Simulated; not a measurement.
```yaml
crystal:
  lattice:
    - [7.33948, 0.00000, 0.00000]
    - [-3.66974, 6.35618, 0.00000]
    - [0.00000, 0.00000, 22.68189]
  atoms:
    - { symbol: S, position: [0.16667, 0.33333, 0.35270] }
    - { symbol: S, position: [0.16667, 0.83333, 0.35270] }
    - { symbol: S, position: [0.66667, 0.33333, 0.35270] }
    - { symbol: S, position: [0.66667, 0.83333, 0.35270] }
    - { symbol: Sn, position: [0.00001, 0.00000, 0.41807] }
    - { symbol: Sn, position: [0.00000, 0.50000, 0.41775] }
    - { symbol: Sn, position: [0.50000, 0.00000, 0.41807] }
    - { symbol: Sn, position: [0.50000, 0.49999, 0.41807] }
    - { symbol: S, position: [0.33333, 0.16667, 0.48341] }
    - { symbol: S, position: [0.33312, 0.66656, 0.48327] }
    - { symbol: S, position: [0.83344, 0.16688, 0.48327] }
    - { symbol: S, position: [0.83344, 0.66656, 0.48327] }
    - { symbol: I, position: [0.66667, 0.83333, 0.62691] }
    - { symbol: H, position: [0.66667, 0.83333, 0.69867] }
```

Theory: DFT PBE+D3(BJ), scalar-relativistic, plane waves, PAW.

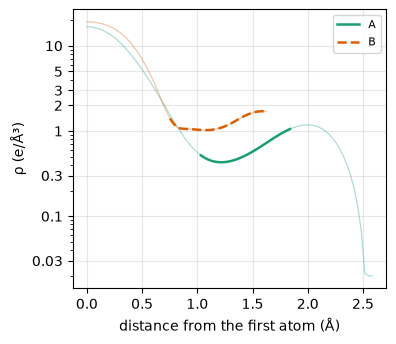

Sn4HS8I (slab). Valence charge density (pseudo) along straight lines between neighbouring atoms. Thin, pale parts lie inside the atomic spheres.

Core electrons are frozen (PAW), and the valence fields are smoothed inside the atomic spheres.

> Which curve belongs to which contact (I–H and Sn–S)? The first atom named is at distance zero.

Curve A: Sn–S (2.58 Å): the density is about 0.44 e/Å³ at the midpoint. Curve B: I–H (1.63 Å): ρ at the midpoint is about 1.1 e/Å³.

Cost: the PBE+D3(BJ) single point behind this (14 atoms in its input) took 15 s of wall time on 2 threads of Arm Neoverse V2, with a peak memory of 1.3 GiB. Command: `dft run input.yaml --threads 2 --pin off --max-ram 6144MiB --backend cpu --events-out ev --progress --plain --runs-dir out`. The host was shared with other jobs. The program was a development build.
